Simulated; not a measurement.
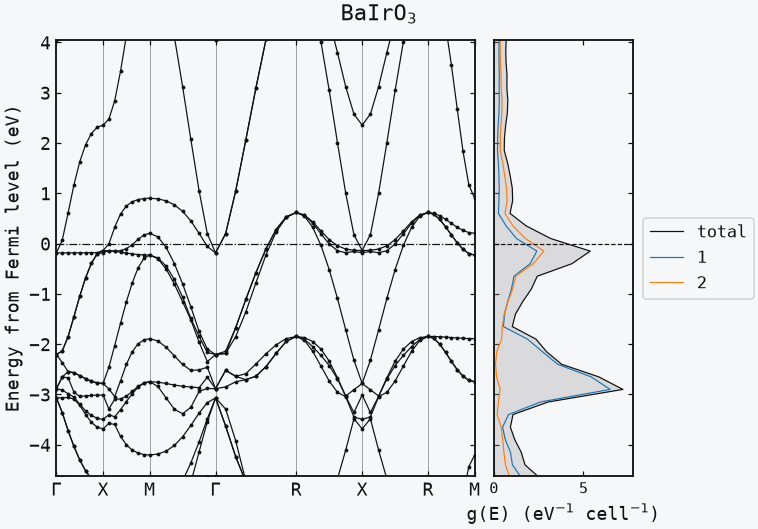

Band structure and density of states. Energies are counted from the Fermi level. The path runs straight from each named point to the next. The partial curves are projected on Löwdin-orthogonalised atomic shells.

Structure: BaIrO₃, space group Pm-3m, 5 atoms in the cell; a = 4.09 Å, b = 4.09 Å, c = 4.09 Å, α = 90.00°, β = 90.00°, γ = 90.00°.

DFT with r2SCAN, PAW plane waves, no spin polarisation, 8×8×8 k mesh, 500 eV cutoff, Gaussian smearing of 0.15 eV.

> Assign each number in the legend. The candidates: Ir, O.

1 is O; 2 is Ir.

> Is there a gap at the Fermi level?

A metal: 5 bands cross the Fermi level along this path.

The electron count is odd and the run has no spin polarisation, so a magnetic state may lie lower. The cell is at −8 GPa in this functional. Spin-orbit coupling is left out, which matters for Ir.

Run time: the run behind this (5 atoms in its input) took 74 s of wall time on one thread (processor not recorded). The program was a development build.
